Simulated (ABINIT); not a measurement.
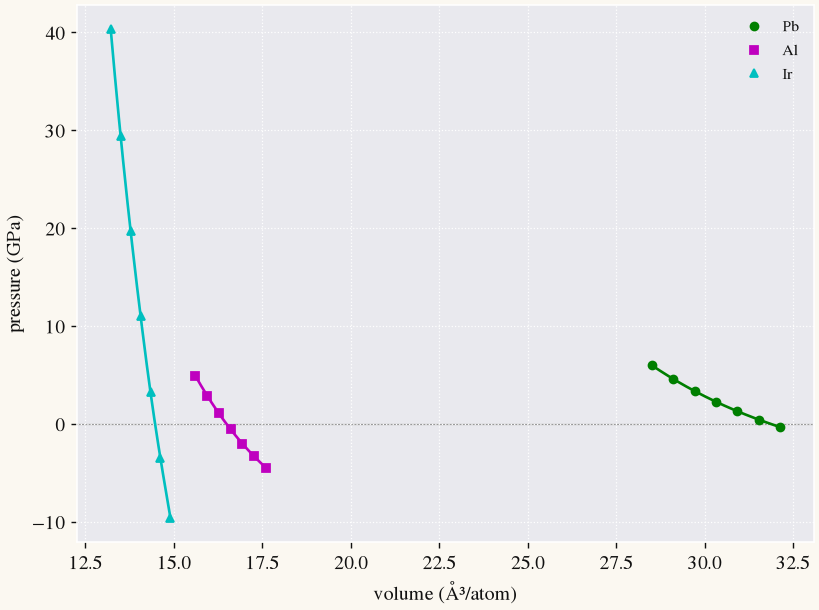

The picture above shows the pressure against volume, with one curve for each element, for Al, Ir and Pb (all in space group Fm-3m (No. 225)).

Computed with ABINIT 10.8.3: plane-wave DFT, no spin polarisation; energies at scaled volumes of the given cell, shape and fractions fixed, counted from the fit's minimum, third-order Birch-Murnaghan fit. Level: PBE.

```csv
setting,value
occupations,Fermi–Dirac
smearing width,0.05 eV
potentials,JTH PAW PBE v2.0
```

Settings that differ: Pb: wave cutoff 626 eV, k mesh 9×9×9; Al: wave cutoff 544 eV, k mesh 11×11×11; Ir: wave cutoff 626 eV, k mesh 12×12×12.

Give the values behind the plot as a table.

Pb:
```csv
volume (Å³/atom),pressure (GPa)
28.50,6.00
29.11,4.60
29.72,3.36
30.32,2.26
30.93,1.29
31.54,0.43
32.14,-0.34
```

Al:
```csv
volume (Å³/atom),pressure (GPa)
15.61,4.92
15.94,2.90
16.27,1.08
16.60,-0.55
16.93,-2.01
17.27,-3.31
17.60,-4.47
```

Ir:
```csv
volume (Å³/atom),pressure (GPa)
13.22,40.31
13.50,29.37
13.78,19.71
14.06,11.05
14.34,3.22
14.62,-3.53
14.90,-9.58
```

Limits of the calculation: pressures at fixed basis lie under the slope of the energies; spin-orbit coupling left out, heavy elements (Pb).

Run times: 3 timed runs behind this (PBE equation of state) took 14 to 80 s of wall time each, on one thread of Arm Neoverse V1 or Intel Xeon Platinum 8581C (Emerald Rapids). Launch command: `abinit run.abi > log 2>&1`. The hosts were shared, so the times are rough.
